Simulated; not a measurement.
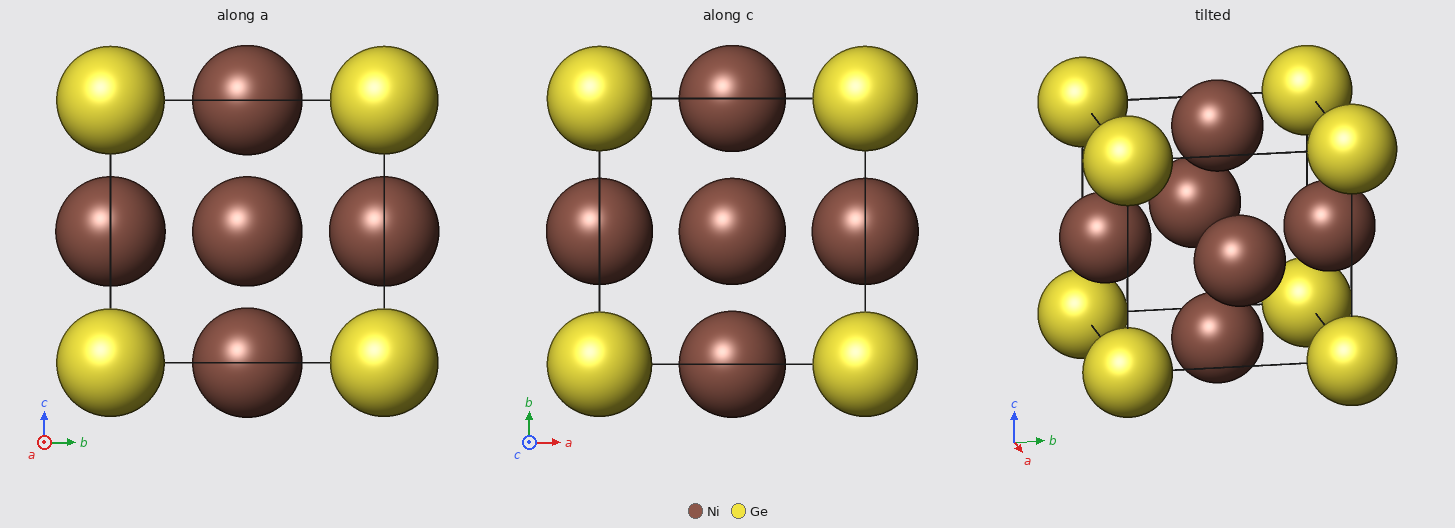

This spheres-only model is shown along the a axis, along the c axis and slightly off an axis. The conventional unit cell is drawn as a box. Cell: a = 3.572 Å, b = 3.572 Å, c = 3.427 Å, α = 90.00°, β = 90.00°, γ = 90.00°.

What can be read from this drawing?

- The material is Ni₃Ge.
- Space group: P4/mmm (No. 123). Lattice: primitive tetragonal.
- Atoms per cell: 4 (3 Ni, 1 Ge).
- Each Ni has eight Ni and four Ge in a cuboctahedral arrangement (about 2.5 Å to Ni, 2.5 Å to Ge). Ge sits among twelve Ni in a cuboctahedral arrangement at about 2.5 Å.

Starting structure: a structure listed in the Materials Project. It was relaxed with DFT r2SCAN, scalar-relativistic, plane waves, PAW under a constraint or pressure on the cell, so some stress remains.

The r2SCAN cell relaxation behind this (4 atoms in its input) needed 7.4 min of wall time on one thread of Arm Neoverse V2, with a peak memory of 0.79 GiB. The host was shared, so the time is rough. The program was a development build.
